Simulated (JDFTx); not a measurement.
**Geometry relaxation, with input and output: SbAs (part 2 of 3)**

Continued. System: SbAs (R3m, 2 atoms in the cell). Method: Kohn-Sham DFT of a periodic cell, r2SCAN, SG15-PBE-1.2, no spin polarisation (JDFTx 1.7.0 (patched build)); cutoff 1088.45 eV, 4×4×4 k-mesh, fermi-dirac of 0.05 eV. The structure derives from a Materials Project entry.

Geometry of the input (Å; fractional positions):
```
2.0327  1.1736  3.7166
-2.0327  1.1736  3.7166
0.0000  -2.3472  3.7166
Sb 0.7709  0.7709  0.7709
As 0.2291  0.2291  0.2291
```

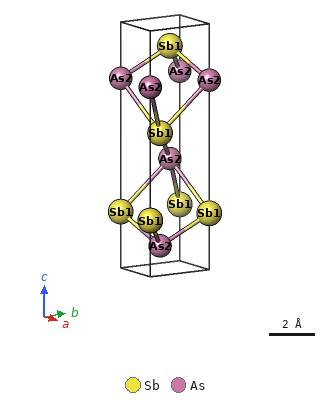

Figure 1. The input geometry (ball-and-stick view of the cell 3 times as large as that of the calculation, set on its symmetry axes, seen slightly off an axis; atoms are numbered from 1 in the order of the input). An atom can appear more than once, as a periodic image.

The program's output, continued
```
# Strain tensor in Cartesian coordinates:
[            0            0            0  ]
[            0            0            0  ]
[            0            0            0  ]

# Stress tensor in Cartesian coordinates [Eh/a0^3]:
[ -4.44623e-06            0            0  ]
[            0 -4.44623e-06            0  ]
[            0            0  6.32294e-05  ]

# Ionic positions in lattice coordinates:
ion Sb   0.770901590000000   0.770901590000000   0.770901590000000 1
ion As   0.229100410000000   0.229100410000000   0.229100410000000 1

# Forces in Cartesian coordinates:
force Sb   0.000000000000000  -0.000000000000000   0.006584214605139 1
force As  -0.000000000000000  -0.000000000000000  -0.006586024962801 1

# Energy components:
   Eewald =      -57.6121547235179463
       EH =       16.5434302418055488
     Eloc =      -46.8474444052229728
      Enl =      -13.8679927796633624
      Exc =       -9.1811940649245454
       KE =       34.4308382797577650
-------------------------------------
     Etot =      -76.5345174517655096
       TS =        0.0001147503885213
-------------------------------------
        F =      -76.5346322021540288

LatticeMinimize: Iter:   0  F: -76.534632202154029  |grad|_K:  9.850e-03

-------- Electronic minimization -----------
Will mix electronic and kinetic density at each iteration.
	FillingsUpdate:  mu: +0.346457216  nElectrons: 20.000000
	FillingsUpdate:  mu: +0.347220009  nElectrons: 20.000000
SCF: Cycle:  0   F: -76.533809591665204   dF: -2.690e-03   |Residual|: 6.359e-02   |deigs|: 2.351e-04
	FillingsUpdate:  mu: +0.346795884  nElectrons: 20.000000
SCF: Cycle:  1   F: -76.534653793223370   dF: -8.442e-04   |Residual|: 2.393e-02   |deigs|: 5.424e-04
	FillingsUpdate:  mu: +0.346690258  nElectrons: 20.000000
[... 7 further cycles ...]
SCF: Cycle:  9   F: -76.534722286261683   dF: -3.712e-10   |Residual|: 9.012e-06   |deigs|: 1.702e-06
	FillingsUpdate:  mu: +0.346764997  nElectrons: 20.000000
SCF: Cycle: 10   F: -76.534722286355361   dF: -9.368e-11   |Residual|: 4.340e-06   |deigs|: 1.824e-06
SCF: Converged (|Delta E|<1.000000e-09 for 2 iters).

Setting wave functions to eigenvectors of Hamiltonian
# Lattice vectors:
R =
[      3.84139     -3.84139            0  ]
[      2.21783      2.21783     -4.43566  ]
[      7.02019      7.02019      7.02019  ]
unit cell volume = 358.854

# Strain tensor in Cartesian coordinates:
[     3.16e-05            0            0  ]
[            0     3.16e-05            0  ]
[            0            0 -0.000449381  ]

# Stress tensor in Cartesian coordinates [Eh/a0^3]:
[ -7.93279e-06            0            0  ]
[            0 -7.93279e-06            0  ]
[            0            0  5.64539e-05  ]

# Ionic positions in lattice coordinates:
ion Sb   0.771214124813637   0.771214124813637   0.771214124813644 1
ion As   0.228787875186363   0.228787875186363   0.228787875186356 1

# Forces in Cartesian coordinates:
force Sb   0.000000000000000  -0.000000000000000   0.005597329117530 1
force As   0.000000000000000   0.000000000000000  -0.005609926553124 1

# Energy components:
   Eewald =      -57.6081164709525240
       EH =       16.5501394199717176
     Eloc =      -46.8596986813482133
      Enl =      -13.8671060727455284
      Exc =       -9.1822900554198057
       KE =       34.4324611273563406
-------------------------------------
     Etot =      -76.5346107331380381
       TS =        0.0001115532173274
-------------------------------------
        F =      -76.5347222863553611

LatticeMinimize: Iter:   1  F: -76.534722286355361  |grad|_K:  8.441e-03  alpha:  1.000e+00  linmin: -4.028e-01

-------- Electronic minimization -----------
Will mix electronic and kinetic density at each iteration.
	FillingsUpdate:  mu: +0.346764997  nElectrons: 20.000000
	FillingsUpdate:  mu: +0.348853149  nElectrons: 20.000000
SCF: Cycle:  0   F: -76.510057192243991   dF: -7.763e-02   |Residual|: 3.383e-01   |deigs|: 6.611e-03
	FillingsUpdate:  mu: +0.347272765  nElectrons: 20.000000
SCF: Cycle:  1   F: -76.533011043710715   dF: -2.295e-02   |Residual|: 1.279e-01   |deigs|: 3.137e-03
	FillingsUpdate:  mu: +0.346979560  nElectrons: 20.000000
[... 9 further cycles ...]
SCF: Cycle: 11   F: -76.534991178733620   dF: -6.369e-10   |Residual|: 1.108e-05   |deigs|: 5.068e-07
	FillingsUpdate:  mu: +0.347338705  nElectrons: 20.000000
SCF: Cycle: 12   F: -76.534991178890010   dF: -1.564e-10   |Residual|: 4.117e-06   |deigs|: 4.545e-07
SCF: Converged (|Delta E|<1.000000e-09 for 2 iters).

Setting wave functions to eigenvectors of Hamiltonian
# Lattice vectors:
R =
[      3.84677     -3.84677            0  ]
[      2.22093      2.22093     -4.44186  ]
[      6.99788      6.99788      6.99788  ]
unit cell volume = 358.715

# Strain tensor in Cartesian coordinates:
[   0.00143031            0            0  ]
[            0   0.00143031 -1.71287e-14  ]
[            0 -1.72426e-14  -0.00362513  ]

# Stress tensor in Cartesian coordinates [Eh/a0^3]:
[  -2.1549e-05            0            0  ]
[            0  -2.1549e-05            0  ]
[            0            0  2.26297e-05  ]

# Ionic positions in lattice coordinates:
ion Sb   0.772882557267475   0.772882557267475   0.772882557267519 1
ion As   0.227119442732525   0.227119442732525   0.227119442732481 1

# Forces in Cartesian coordinates:
force Sb  -0.000000000000000  -0.000000000000000   0.000323958865909 1
force As  -0.000000000000000  -0.000000000000000  -0.000312666115537 1

# Energy components:
   Eewald =      -57.5565022155398154
       EH =       16.5982873016566579
     Eloc =      -46.9658891762951640
      Enl =      -13.8632453898680108
      Exc =       -9.1868637117876624
       KE =       34.4393246837847542
-------------------------------------
     Etot =      -76.5348885080492494
       TS =        0.0001026708407591
-------------------------------------
        F =      -76.5349911788900101

LatticeMinimize: Iter:   2  F: -76.534991178890010  |grad|_K:  1.968e-03  alpha:  1.000e+00  linmin: -1.028e-01

-------- Electronic minimization -----------
Will mix electronic and kinetic density at each iteration.
	FillingsUpdate:  mu: +0.347338705  nElectrons: 20.000000
	FillingsUpdate:  mu: +0.346586957  nElectrons: 20.000000
SCF: Cycle:  0   F: -76.534932058357512   dF: -5.069e-04   |Residual|: 2.544e-02   |deigs|: 3.634e-05
	FillingsUpdate:  mu: +0.346583994  nElectrons: 20.000000
SCF: Cycle:  1   F: -76.535007874129164   dF: -7.582e-05   |Residual|: 1.194e-02   |deigs|: 4.853e-04
	FillingsUpdate:  mu: +0.346654778  nElectrons: 20.000000
[... 6 further cycles ...]
SCF: Cycle:  8   F: -76.535016883783712   dF: -2.941e-10   |Residual|: 8.387e-06   |deigs|: 3.365e-07
	FillingsUpdate:  mu: +0.346706377  nElectrons: 20.000000
SCF: Cycle:  9   F: -76.535016883857139   dF: -7.343e-11   |Residual|: 2.682e-06   |deigs|: 1.919e-07
SCF: Converged (|Delta E|<1.000000e-09 for 2 iters).

Setting wave functions to eigenvectors of Hamiltonian
# Lattice vectors:
R =
[      3.85113     -3.85113            0  ]
[      2.22345      2.22345      -4.4469  ]
[       6.9898       6.9898       6.9898  ]
unit cell volume = 359.114

# Strain tensor in Cartesian coordinates:
[   0.00256677            0            0  ]
[            0   0.00256677 -2.26697e-14  ]
[            0 -2.27246e-14  -0.00477692  ]

# Stress tensor in Cartesian coordinates [Eh/a0^3]:
[ -1.71969e-05            0            0  ]
[            0 -1.71969e-05            0  ]
[            0            0  2.13912e-05  ]

# Ionic positions in lattice coordinates:
ion Sb   0.772981106403216   0.772981106403216   0.772981106403263 1
ion As   0.227020893596784   0.227020893596784   0.227020893596737 1

# Forces in Cartesian coordinates:
force Sb   0.000000000000000   0.000000000000000   0.000073086071686 1
force As  -0.000000000000000  -0.000000000000000  -0.000057487409849 1

# Energy components:
   Eewald =      -57.5355072233758946
       EH =       16.6078081262268569
     Eloc =      -46.9955419305956354
      Enl =      -13.8636289628674785
      Exc =       -9.1862169991744480
       KE =       34.4381734951267333
-------------------------------------
     Etot =      -76.5349134946598610
       TS =        0.0001033891972833
-------------------------------------
        F =      -76.5350168838571392

LatticeMinimize: Iter:   3  F: -76.535016883857139  |grad|_K:  1.639e-03  alpha:  1.000e+00  linmin: -5.640e-01

-------- Electronic minimization -----------
Will mix electronic and kinetic density at each iteration.
	FillingsUpdate:  mu: +0.346706377  nElectrons: 20.000000
	FillingsUpdate:  mu: +0.345096346  nElectrons: 20.000000
SCF: Cycle:  0   F: -76.534988637526283   dF: -1.669e-03   |Residual|: 3.834e-02   |deigs|: 1.017e-04
	FillingsUpdate:  mu: +0.345282128  nElectrons: 20.000000
SCF: Cycle:  1   F: -76.535044590332674   dF: -5.595e-05   |Residual|: 2.155e-02   |deigs|: 7.521e-04
	FillingsUpdate:  mu: +0.345533079  nElectrons: 20.000000
[... 6 further cycles ...]
SCF: Cycle:  8   F: -76.535065226978460   dF: -2.684e-10   |Residual|: 1.409e-05   |deigs|: 6.459e-07
	FillingsUpdate:  mu: +0.345511983  nElectrons: 20.000000
SCF: Cycle:  9   F: -76.535065227037833   dF: -5.937e-11   |Residual|: 1.045e-05   |deigs|: 3.640e-07
SCF: Converged (|Delta E|<1.000000e-09 for 2 iters).

Setting wave functions to eigenvectors of Hamiltonian
# Lattice vectors:
R =
[      3.86172     -3.86172            0  ]
[      2.22957      2.22957     -4.45913  ]
[      6.96563      6.96563      6.96563  ]
unit cell volume = 359.843

# Strain tensor in Cartesian coordinates:
[   0.00532389            0            0  ]
[            0   0.00532389 -3.91734e-14  ]
[            0 -3.92594e-14  -0.00821828  ]

# Stress tensor in Cartesian coordinates [Eh/a0^3]:
[ -5.12906e-06            0            0  ]
[            0 -5.12906e-06            0  ]
[            0            0  2.07499e-05  ]

# Ionic positions in lattice coordinates:
ion Sb   0.772999952078644   0.772999952078644   0.772999952078691 1
ion As   0.227002047921357   0.227002047921357   0.227002047921309 1

# Forces in Cartesian coordinates:
force Sb  -0.000000000000000   0.000000000000000   0.000039877221125 1
force As   0.000000000000000   0.000000000000000  -0.000034877916357 1

# Energy components:
   Eewald =      -57.5075768086357542
       EH =       16.6151823658390185
     Eloc =      -47.0282283794921270
      Enl =      -13.8650520985763492
      Exc =       -9.1843181891007344
       KE =       34.4350336648084649
-------------------------------------
     Etot =      -76.5349594451574831
       TS =        0.0001057818803557
-------------------------------------
        F =      -76.5350652270378333

LatticeMinimize: Iter:   4  F: -76.535065227037833  |grad|_K:  1.114e-03  alpha:  1.000e+00  linmin: -8.695e-01

-------- Electronic minimization -----------
Will mix electronic and kinetic density at each iteration.
	FillingsUpdate:  mu: +0.345511983  nElectrons: 20.000000
	FillingsUpdate:  mu: +0.347289252  nElectrons: 20.000000
SCF: Cycle:  0   F: -76.534996173717659   dF: -1.660e-03   |Residual|: 4.149e-02   |deigs|: 1.058e-04
	FillingsUpdate:  mu: +0.347160582  nElectrons: 20.000000
SCF: Cycle:  1   F: -76.535073748624555   dF: -7.757e-05   |Residual|: 2.366e-02   |deigs|: 1.138e-03
	FillingsUpdate:  mu: +0.346981189  nElectrons: 20.000000
[... 6 further cycles ...]
SCF: Cycle:  8   F: -76.535099365718139   dF: -7.020e-10   |Residual|: 1.824e-05   |deigs|: 1.266e-06
	FillingsUpdate:  mu: +0.346984713  nElectrons: 20.000000
SCF: Cycle:  9   F: -76.535099365858770   dF: -1.406e-10   |Residual|: 8.511e-06   |deigs|: 2.694e-07
SCF: Converged (|Delta E|<1.000000e-09 for 2 iters).

Setting wave functions to eigenvectors of Hamiltonian
# Lattice vectors:
R =
[      3.86627     -3.86627            0  ]
[      2.23219      2.23219     -4.46438  ]
[        6.931        6.931        6.931  ]
unit cell volume = 358.898

# Strain tensor in Cartesian coordinates:
[   0.00650724            0            0  ]
[            0   0.00650724 -6.27694e-14  ]
[            0 -6.28727e-14   -0.0131488  ]

# Stress tensor in Cartesian coordinates [Eh/a0^3]:
[ -4.57899e-06            0            0  ]
[            0 -4.57899e-06            0  ]
[            0            0  1.27971e-05  ]

# Ionic positions in lattice coordinates:
ion Sb   0.773008385706331   0.773008385706331   0.773008385706378 1
ion As   0.226993614293669   0.226993614293669   0.226993614293622 1

# Forces in Cartesian coordinates:
force Sb  -0.000000000000000   0.000000000000000  -0.000470162667803 1
force As   0.000000000000000   0.000000000000000   0.000462926679942 1

# Energy components:
   Eewald =      -57.5690799967004025
       EH =       16.5778419845286926
     Eloc =      -46.9303063020454303
      Enl =      -13.8652769779659515
      Exc =       -9.1851264431679205
       KE =       34.4369548198401532
-------------------------------------
     Etot =      -76.5349929155108413
       TS =        0.0001064503479259
-------------------------------------
        F =      -76.5350993658587697

LatticeMinimize: Iter:   5  F: -76.535099365858770  |grad|_K:  9.797e-04  alpha:  1.000e+00  linmin: -9.743e-01

-------- Electronic minimization -----------
Will mix electronic and kinetic density at each iteration.
	FillingsUpdate:  mu: +0.346984713  nElectrons: 20.000000
	FillingsUpdate:  mu: +0.347822104  nElectrons: 20.000000
SCF: Cycle:  0   F: -76.534885179163851   dF: -1.077e-03   |Residual|: 3.646e-02   |deigs|: 7.687e-05
	FillingsUpdate:  mu: +0.347895773  nElectrons: 20.000000
SCF: Cycle:  1   F: -76.535089901919079   dF: -2.047e-04   |Residual|: 1.736e-02   |deigs|: 7.419e-04
	FillingsUpdate:  mu: +0.347853292  nElectrons: 20.000000
[... 6 further cycles ...]
SCF: Cycle:  8   F: -76.535116268213031   dF: -7.098e-10   |Residual|: 1.488e-05   |deigs|: 7.088e-07
	FillingsUpdate:  mu: +0.347786792  nElectrons: 20.000000
SCF: Cycle:  9   F: -76.535116268394731   dF: -1.817e-10   |Residual|: 4.378e-06   |deigs|: 4.914e-07
SCF: Converged (|Delta E|<1.000000e-09 for 2 iters).

Setting wave functions to eigenvectors of Hamiltonian
# Lattice vectors:
R =
[      3.86942     -3.86942            0  ]
[      2.23401      2.23401     -4.46802  ]
[      6.90953      6.90953      6.90953  ]
unit cell volume = 358.369

# Strain tensor in Cartesian coordinates:
[   0.00732686            0            0  ]
[            0   0.00732686 -7.74883e-14  ]
[            0 -7.77268e-14   -0.0162057  ]

# Stress tensor in Cartesian coordinates [Eh/a0^3]:
[ -2.25418e-06            0            0  ]
[            0 -2.25418e-06            0  ]
[            0            0  1.00236e-05  ]

# Ionic positions in lattice coordinates:
ion Sb   0.772880486383865   0.772880486383865   0.772880486383909 1
ion As   0.227121513616136   0.227121513616136   0.227121513616091 1

# Forces in Cartesian coordinates:
force Sb  -0.000000000000000   0.000000000000000  -0.000372673126652 1
force As  -0.000000000000000  -0.000000000000000   0.000349758951436 1

# Energy components:
   Eewald =      -57.6094236354893781
       EH =       16.5515746424624659
     Eloc =      -46.8636119372703774
      Enl =      -13.8658014372516742
      Exc =       -9.1851670623592341
       KE =       34.4374198930804667
-------------------------------------
     Etot =      -76.5350095368277437
       TS =        0.0001067315669857
-------------------------------------
        F =      -76.5351162683947308

LatticeMinimize: Iter:   6  F: -76.535116268394731  |grad|_K:  7.364e-04  alpha:  1.000e+00  linmin: -7.542e-01

-------- Electronic minimization -----------
Will mix electronic and kinetic density at each iteration.
	FillingsUpdate:  mu: +0.347786792  nElectrons: 20.000000
	FillingsUpdate:  mu: +0.350860709  nElectrons: 20.000000
SCF: Cycle:  0   F: -76.534662403552318   dF: -3.278e-03   |Residual|: 6.812e-02   |deigs|: 2.278e-04
	FillingsUpdate:  mu: +0.350763657  nElectrons: 20.000000
SCF: Cycle:  1   F: -76.535057997742456   dF: -3.956e-04   |Residual|: 3.782e-02   |deigs|: 2.065e-03
	FillingsUpdate:  mu: +0.350495784  nElectrons: 20.000000
[... 6 further cycles ...]
SCF: Cycle:  8   F: -76.535132571582054   dF: -9.601e-10   |Residual|: 2.403e-05   |deigs|: 1.473e-06
	FillingsUpdate:  mu: +0.350417366  nElectrons: 20.000000
SCF: Cycle:  9   F: -76.535132571786036   dF: -2.040e-10   |Residual|: 6.850e-06   |deigs|: 7.045e-07
SCF: Converged (|Delta E|<1.000000e-09 for 2 iters).

Setting wave functions to eigenvectors of Hamiltonian
# Lattice vectors:
R =
[      3.87357     -3.87357            0  ]
[       2.2364       2.2364     -4.47281  ]
[      6.86236      6.86236      6.86236  ]
unit cell volume = 356.686
```

Launch command: `jdftx -c 2 -i SbAs.in -o SbAs.out`.
